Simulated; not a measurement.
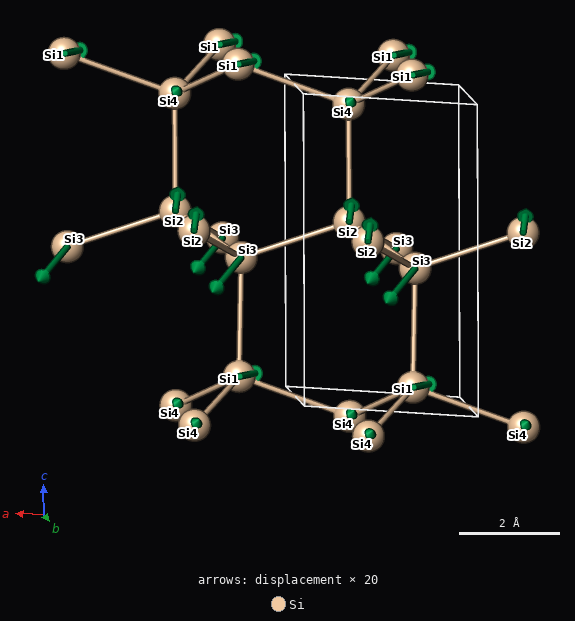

This is a relaxation of a crystal of Si (set up in P1). The starting structure is drawn; green arrows show the displacements (the part carried along by the change of the cell is left out), magnified 20 times.

Style: ball-and-stick. Shown: the cell of the calculation, repeated 2 × 1 × 1 with one cell outlined, from a free direction.

Case: all atoms moved at random, sigma 0.05 Å for each component, cell strained at random, sigma 0.01; relaxed back.

These are results of an electronic-structure code, DFT PBE, scalar-relativistic, plane waves, PAW, not measurements.

Input
```yaml
crystal:
  lattice:
    - [3.8293350274, 0.0113403555, 0.0635040117]
    - [-1.9048464778, 3.3712767462, -0.0693172943]
    - [0.1049532647, -0.07168873, 6.3059118075]
  atoms:
    - { symbol: Si, position: [0.3415336417, 0.6843856251, 0.0627907024] }
    - { symbol: Si, position: [0.6687249444, 0.3438437978, 0.5592745385] }
    - { symbol: Si, position: [0.3218721758, 0.640552828, 0.4418449742] }
    - { symbol: Si, position: [0.6678692381, 0.3312177491, 0.9360897848] }
basis:
  ecutwfc: 420
kpoints:
  mp_grid: { grid: [6, 6, 4] }
hamiltonian:
  xc: pbe
scf:
  occupations: { method: gaussian, width: 0.05 }
output:
  forces: true
  stress: true
  eigenvalues: true
  write_density: true
  write_potential: true
  elf: true
  volumetric_format: npy
relax:
  adjacent_minimum: "off"
  f_tol: 0.01
  max_steps: 80
  cell: { stress_tol: 0.1 }
```

Run as
```bash
dft run input.yaml --threads 2 --pin off --max-ram 5120MiB --backend cpu --events-out ev --progress --plain --runs-dir out
```

Q: Describe the change and its energy.

A: The largest move relative to the cell is that of Si3, 0.092 Å roughly along [1 3 −1]. The drawn cell changes as follows: a 3.830 → 3.854 Å (+0.6 %), b 3.873 → 3.854 Å (−0.5 %), c 6.307 → 6.359 Å (+0.8 %), α 92.1° → 90.0°, β 88.1° → 90.0°, γ 119.3° → 120.0°; the volume changes by +0.4 %. Some distances before and after: Si2–Si3 2.472 → 2.364 Å, Si2–Si3 (another image) 2.291 → 2.364 Å, Si1–Si4 2.402 → 2.364 Å, Si1–Si4 (another image) 2.343 → 2.364 Å. Among the angles between lasting bonds that change: Si1–Si3–Si2 102.6° → 109.7°, Si3–Si1–Si4 114.7° → 109.8°, Si3–Si1–Si4 105.4° → 109.7°. The space group (tolerance 0.01 Å) goes from P1 (No. 1) to P6_3/mmc (No. 194). The energy falls by 0.149 eV per cell of the calculation in 3 accepted moves (4 points after the start). The largest force component goes from 1.5 to 0.00089 eV/Å. The pressure goes from 0.52 to 0.01 GPa. The SCF was repeated once at an unchanged geometry on a basis and grid sized afresh for the cell, which shifted the energy by 0.2 meV per cell of the calculation at most.

Time and hardware: the PBE cell relaxation behind this (4 atoms in its input) took 18 s of wall time on 2 threads of AMD EPYC 7R43 (Zen 3), with a peak memory of 0.47 GiB. The host was shared, and the program was a development build.
